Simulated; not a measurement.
## What a change does: geometry relaxation on Cr

System: Cr (Im-3m, 1 atom in the cell).
Method of run 1: Kohn-Sham DFT of a periodic cell, PBE, all-electron LAPW, scalar-relativistic, spin-polarised.

The structure derives from a Materials Project entry. Text and figures count atoms from 1; the logs count them from 0 in places.

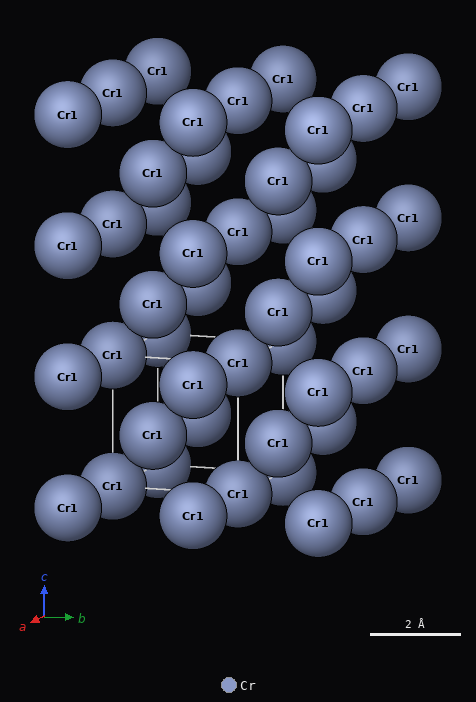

**Figure 1.** The input geometry (spheres-only view of the cell 2 times as large as that of the calculation, set on its symmetry axes, repeated 2 × 2 × 3, seen slightly off an axis; atoms are numbered from 1 in the order of the input). An atom can appear more than once, as a periodic image.

Input, run 1:
```yaml
crystal:
  lattice:
    - [-1.4844496776, 1.4844496776, 1.4844496776]
    - [1.4844496776, -1.4844496776, 1.4844496776]
    - [1.4844496776, 1.4844496776, -1.4844496776]
  atoms:
    - { symbol: Cr, position: [0.0, 0.0, 0.0], spin: 3.0 }
kpoints:
  mp_grid: { grid: [12, 12, 12] }
scf:
  occupations: { method: fermi_dirac, width: 0.05 }
hamiltonian:
  xc: pbe
  pseudopotentials: { kind: all_electron, lapw: { basis_error: 0.001 } }
magnetization:
  spin_polarized: true
output:
  forces: true
  stress: true
relax:
  f_tol: 0.01
  max_steps: 60
  cell: {}
```

Launched with:
```bash
dft run input.yaml --threads 2 --pin off --max-ram 6144MiB --backend cpu --events-out ev --progress --plain --runs-dir out
```

Hardware: 2 threads of AMD EPYC (Zen 5), 16 GiB of memory available, shared host.

Output, shortened to warnings, some set-up lines, iterations and results (run 1):
```
WARN: the starting moments were not kept: the SCF closed with an absolute magnetisation of 1.0e-7 μB, where they sum to 3 μB in size (1 site). That is at most 0.1 of that sum. Measured as dr2_m measures the in/out step, that magnetisation stands 9.1e-16 eV from none, at or under the dr2_threshold of 1.0e-7 eV: it is no larger than a step whose dr2_m would equal this threshold. The system may hold …
Basis set: ecut = 297.82094937098077 eV, 141 PW (Γ), exchange–correlation at level 2
Symmetry: 48 space group operations
k-points: 72 of 1728
Initial density: superposition of atomic densities (chi_scale 0.1, normalization cell)
[...]
SCF iter   1: F=—  HF=-28593.764858 eV  |F-HF|=—  |Δ(HF+E_count)|=         —  Δρ=5.41e-2 (↑5.41e-2 ↓3.77e-2)  dr2=2.13e-1  dr2_m=1.81e-1  M=2.061 μB ∫|m|=2.062 μB  β_m=0.30  …
SCF iter   2: F=—  HF=-28595.945170 eV  |F-HF|=—  |Δ(HF+E_count)|=         —  Δρ=1.19e-1 (↑1.19e-1 ↓1.10e-1)  dr2=2.91e-2  dr2_m=1.56e0  M=0.132 μB ∫|m|=0.136 μB  β_m=1.00  …
SCF iter   3: F=—  HF=-28595.593839 eV  |F-HF|=—  |Δ(HF+E_count)|=   3.51e-1  Δρ=6.72e-3 (↑6.72e-3 ↓6.24e-3)  dr2=8.02e-3  dr2_m=2.04e-3  M=0.025 μB ∫|m|=0.030 μB  β_m=0.30  …
SCF iter   4: F=—  HF=-28595.627316 eV  |F-HF|=—  |Δ(HF+E_count)|=         —  Δρ=4.66e-3 (↑4.66e-3 ↓4.43e-3)  dr2=3.57e-3  dr2_m=1.14e-3  M=0.020 μB ∫|m|=0.024 μB  β_m=0.59  …
SCF iter   5: F=—  HF=-28595.661489 eV  |F-HF|=—  |Δ(HF+E_count)|=   3.42e-2  Δρ=1.24e-3 (↑1.10e-3 ↓1.24e-3)  dr2=2.86e-4  dr2_m=5.55e-5  M=0.006 μB ∫|m|=0.008 μB  β_m=0.51  …
[... 29 lines ...]
SCF iter   1: F=—  HF=-28595.797745 eV  |F-HF|=—  |Δ(HF+E_count)|=         —  Δρ=2.99e-6 (↑2.99e-6 ↓2.99e-6)  dr2=2.38e-9  dr2_m=1.78e-19  M=0.000 μB ∫|m|=0.000 μB  β_m=0.65  …
SCF iter   2: F=—  HF=-28595.797745 eV  |F-HF|=—  |Δ(HF+E_count)|=   1.77e-8  Δρ=9.63e-7 (↑9.63e-7 ↓9.63e-7)  dr2=2.44e-10  dr2_m=6.25e-20  M=0.000 μB ∫|m|=0.000 μB  β_m=0.65 …
SCF iter   3: F=-28595.797745 eV  HF=-28595.797745 eV  |F-HF|=2.44e-10  |Δ(HF+E_count)|=   4.50e-9  Δρ=4.78e-7 (↑4.78e-7 ↓4.78e-7)  dr2=6.00e-11  dr2_m=2.63e-20  M=-0.000 μB …
SCF 5 converged in 3 iterations: F = -28595.797745 eV  dr2 = 6.00e-11
relax step   5: F+E_penalty+E_count = -28595.79774491 eV  Δ(F+E_penalty+E_count) = -1.271e-7 eV  max|allowed force component| = 0.000e0 eV/Å  Δτ_max = 0.0000 Å  P = -0.005 …
basis re-selected at this cell: Δ(F+E_penalty+E_count) = -1.271e-7 eV, ΔP = +0.000 GPa vs the last step (what re-selecting the basis moved, after the strain that the cell walked since its last selection, with what the two solves' SCF thresholds leave and, on support functions, any second-order …
SCF converged after 3 iterations
Magnetization: -0.0000 μB (7.0000 up, 7.0000 down)
Absolute magnetization: 0.0000 μB (∫|ρ↑−ρ↓|)
Spin contamination: 0.0000 ħ² per cell (⟨S²⟩ above its minimum at these occupations)
Per-site moments (μB) at R_I (Å): [(1.4157564010019996e-12, 1.1954947952904305)]
Free energy (F): -28595.797745 eV
Harris-Foulkes:  -28595.797745 eV  (|F-HF|=2.44e-10)
Internal energy: -28595.793662 eV  (E = F + TS)
E sigma→0 (E₀):  -28595.795703 eV
Entropy (-TS):   -0.004083 eV (-4.083 meV/atom)
Fermi energy:    20.010467 eV
--- Per-component energies (eV) ---
  E_band       = -136.216483
  E_kinetic    = 28928.811148
  E_xc         = -1328.055851
  E_electrostatic = -56196.548959  (all electrons and nuclei)
  E_smearing   = -0.004083  (= −TS)
  E_closure    = 0.000000  (closes the sum)
  E_atoms      = -28586.243230  (free atoms, spherical and without spin; not in F)
  Σ components = -28595.797745   (vs F -28595.797745, Δ=0.00e0)
  Basis errors (estimates in eV, not in F): energy 2.7e-4 per atom: plane waves 2.3e-4 (1.3e-4 summed), levels above the bands 1.3e-111, relativity 1.0e-8, radial functions 4.3e-5, core shells 2.6e-7; eigenvalues (radial functions only) 1.3e-6; not estimated: angular momenta, meshes, grids; target …
--- Forces (eV/Å), atoms counted from 1 ---
  atom   1  Cr    -0.00000000     0.00000000     0.00000000
  max |Σ_I F_I| component: 5.75e-31 eV/Å
--- Stress (GPa, compression-positive) ---
       -0.004926      -0.000000      -0.000000
       -0.000000      -0.004926       0.000000
       -0.000000       0.000000      -0.004926
  P = ⅓ Tr σ = -0.0049 GPa (-0.049 kbar)
--- Relaxed structure (4 steps of the walk, 4 accepted, 1 SCFs on fresh bases) ---
  F+E_penalty+E_count = -28595.79774491 eV   max|allowed force component| = 0.000e0 eV/Å   (the final SCF, on the basis selected at the relaxed cell)
  cell:  # Å, volume = 11.5291 Å³
    - [-1.4231324786820605, 1.4231324786820605, 1.4231324786820605]
    - [1.4231324786820605, -1.4231324786820605, 1.4231324786820605]
[...]
```

The input of run 2 differs as follows (lines with − go, lines with + come):
```diff
+  dispersion: d4
```

Predict how the results change.

The total energies belong to different models, so their difference says nothing on which is more stable or more accurate. The volume per atom goes from 11.53 to 11.27 Å³. The SCF takes 22 iterations over all geometry steps against 29.

Output, shortened to warnings, some set-up lines, iterations and results (run 2):
```
WARN: the starting moments were not kept: the SCF closed with an absolute magnetisation of 1.0e-7 μB, where they sum to 3 μB in size (1 site). That is at most 0.1 of that sum. Measured as dr2_m measures the in/out step, that magnetisation stands 9.1e-16 eV from none, at or under the dr2_threshold of 1.0e-7 eV: it is no larger than a step whose dr2_m would equal this threshold. The system may hold …
Basis set: ecut = 297.82094937098077 eV, 141 PW (Γ), exchange–correlation at level 2
Symmetry: 48 space group operations
k-points: 72 of 1728
Initial density: superposition of atomic densities (chi_scale 0.1, normalization cell)
[...]
SCF iter   1: F=—  HF=-28594.163289 eV  |F-HF|=—  |Δ(HF+E_count)|=         —  Δρ=5.41e-2 (↑5.41e-2 ↓3.77e-2)  dr2=2.13e-1  dr2_m=1.81e-1  M=2.061 μB ∫|m|=2.062 μB  β_m=0.30  …
SCF iter   2: F=—  HF=-28596.343601 eV  |F-HF|=—  |Δ(HF+E_count)|=         —  Δρ=1.19e-1 (↑1.19e-1 ↓1.10e-1)  dr2=2.91e-2  dr2_m=1.56e0  M=0.132 μB ∫|m|=0.136 μB  β_m=1.00  …
SCF iter   3: F=—  HF=-28595.992270 eV  |F-HF|=—  |Δ(HF+E_count)|=   3.51e-1  Δρ=6.72e-3 (↑6.72e-3 ↓6.24e-3)  dr2=8.02e-3  dr2_m=2.04e-3  M=0.025 μB ∫|m|=0.030 μB  β_m=0.30  …
SCF iter   4: F=—  HF=-28596.025746 eV  |F-HF|=—  |Δ(HF+E_count)|=         —  Δρ=4.66e-3 (↑4.66e-3 ↓4.43e-3)  dr2=3.57e-3  dr2_m=1.14e-3  M=0.020 μB ∫|m|=0.024 μB  β_m=0.59  …
SCF iter   5: F=—  HF=-28596.059920 eV  |F-HF|=—  |Δ(HF+E_count)|=   3.42e-2  Δρ=1.24e-3 (↑1.10e-3 ↓1.24e-3)  dr2=2.86e-4  dr2_m=5.55e-5  M=0.006 μB ∫|m|=0.008 μB  β_m=0.51  …
[... 20 lines ...]
SCF iter   1: F=—  HF=-28596.252072 eV  |F-HF|=—  |Δ(HF+E_count)|=         —  Δρ=1.91e-6 (↑1.91e-6 ↓1.91e-6)  dr2=9.20e-10  dr2_m=1.33e-15  M=-0.000 μB ∫|m|=0.000 μB  …
SCF iter   2: F=—  HF=-28596.252072 eV  |F-HF|=—  |Δ(HF+E_count)|=   8.99e-9  Δρ=2.50e-7 (↑2.50e-7 ↓2.49e-7)  dr2=1.34e-11  dr2_m=3.05e-16  M=-0.000 μB ∫|m|=0.000 μB  …
SCF iter   3: F=-28596.252072 eV  HF=-28596.252072 eV  |F-HF|=2.33e-10  |Δ(HF+E_count)|=  8.73e-11  Δρ=1.03e-6 (↑1.03e-6 ↓1.03e-6)  dr2=2.73e-10  dr2_m=2.07e-16  M=-0.000 μB …
SCF 4 converged in 3 iterations: F = -28596.252072 eV  dr2 = 2.73e-10
relax step   4: F+E_penalty+E_count = -28596.25207226 eV  Δ(F+E_penalty+E_count) = -6.453e-7 eV  max|allowed force component| = 0.000e0 eV/Å  Δτ_max = 0.0000 Å  P = -0.014 …
basis re-selected at this cell: Δ(F+E_penalty+E_count) = -6.453e-7 eV, ΔP = +0.001 GPa vs the last step (what re-selecting the basis moved, after the strain that the cell walked since its last selection, with what the two solves' SCF thresholds leave and, on support functions, any second-order …
SCF converged after 3 iterations
Magnetization: -0.0000 μB (7.0000 up, 7.0000 down)
Absolute magnetization: 0.0000 μB (∫|ρ↑−ρ↓|)
Spin contamination: 0.0000 ħ² per cell (⟨S²⟩ above its minimum at these occupations)
Per-site moments (μB) at R_I (Å): [(-1.773194924226118e-9, 1.1865022123768576)]
Free energy (F): -28596.252072 eV
Harris-Foulkes:  -28596.252072 eV  (|F-HF|=2.33e-10)
Internal energy: -28596.248333 eV  (E = F + TS)
E sigma→0 (E₀):  -28596.250203 eV
Entropy (-TS):   -0.003739 eV (-3.739 meV/atom)
Fermi energy:    20.547635 eV
--- Per-component energies (eV) ---
  E_band       = -129.081196
  E_kinetic    = 28930.076957
  E_xc         = -1328.373384
  E_electrostatic = -56197.492748  (all electrons and nuclei)
  E_disp       = -0.459158  (pairwise vdW)
  E_smearing   = -0.003739  (= −TS)
  E_closure    = 0.000000  (closes the sum)
  E_atoms      = -28586.243230  (free atoms, spherical and without spin; not in F)
  Σ components = -28596.252072   (vs F -28596.252072, Δ=0.00e0)
  Basis errors (estimates in eV, not in F): energy 2.8e-4 per atom: plane waves 2.3e-4 (1.3e-4 summed), levels above the bands 2.2e-114, relativity 1.1e-8, radial functions 4.2e-5, core shells 3.2e-7; eigenvalues (radial functions only) 1.4e-6; not estimated: angular momenta, meshes, grids; target …
--- Forces (eV/Å), atoms counted from 1 ---
  atom   1  Cr    -0.00000000    -0.00000000     0.00000000
  max |Σ_I F_I| component: 8.38e-31 eV/Å
--- Stress (GPa, compression-positive) ---
       -0.013838      -0.000000      -0.000000
       -0.000000      -0.013838      -0.000000
       -0.000000      -0.000000      -0.013838
  P = ⅓ Tr σ = -0.0138 GPa (-0.138 kbar)
--- Relaxed structure (3 steps of the walk, 3 accepted, 1 SCFs on fresh bases) ---
  F+E_penalty+E_count = -28596.25207226 eV   max|allowed force component| = 0.000e0 eV/Å   (the final SCF, on the basis selected at the relaxed cell)
  cell:  # Å, volume = 11.2709 Å³
    - [-1.412427591582625, 1.412427591582625, 1.412427591582625]
    - [1.412427591582625, -1.412427591582625, 1.412427591582625]
[...]
```

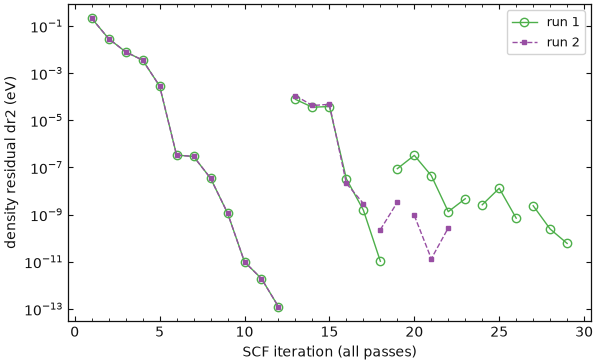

**Figure 2.** Convergence of the two runs: density residual dr2 against the SCF iteration. A break in a curve parts two SCF passes. Run 1 takes 29 iterations in all, and run 2 takes 22.

The two runs side by side:

```tsv
quantity	run 1	run 2
outcome	converged	converged
free energy per atom (eV)	−28595.7977	−28596.2521
energy per atom, smearing taken to zero (eV)	−28595.7957	−28596.2502
net moment of the cell (μB)	0.00	0.00
absolute moment of the cell (μB)	0.00	0.00
pressure (GPa)	0.00	−0.01
volume per atom (Å³)	11.53	11.27
largest force (eV/Å)	0.000	0.000
SCF iterations	29	22
irreducible k-points	72	72
wall time (shared host)	7.2 s	6.9 s
```

For both runs: Warnings: starting moments were lost or changed.
